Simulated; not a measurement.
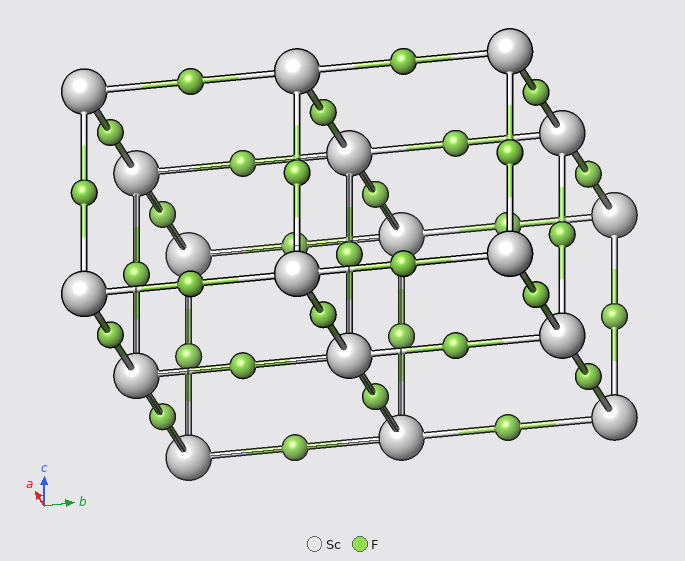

An orthographic ball-and-stick view of the structure, from a general direction. The picture spans 2×2×1 cells, one conventional unit cell being drawn with solid lines.

ScF3, space group Pm-3m (No. 221), a = 4.06 Å, b = 4.06 Å, c = 4.06 Å, α = 90.00°, β = 90.00°, γ = 90.00°.

The calculation used an electronic-structure code, DFT PBE, scalar-relativistic, plane waves, PAW, with a plane-wave cutoff of 420 eV, k-points about 0.26 Å⁻¹ apart, Gaussian smearing of 0.02 eV, no spin polarisation.

Question: Is it conducting or gapped at this level?

Answer: An insulator at this level, with a gap of 6.15 eV on the k-mesh (the true edges may lie between mesh points, so the gap can be somewhat smaller).

It derives from a structure as deposited in the Crystallography Open Database. It was relaxed with DFT PBE, scalar-relativistic, plane waves, PAW.

Timing: a run of the PBE cell relaxation behind this (4 atoms in its input) took 10 s (wall time) on one thread of Intel Xeon 6975P-C (Granite Rapids), with a peak memory of 0.47 GiB. The host was shared with other jobs. The program was a development build.
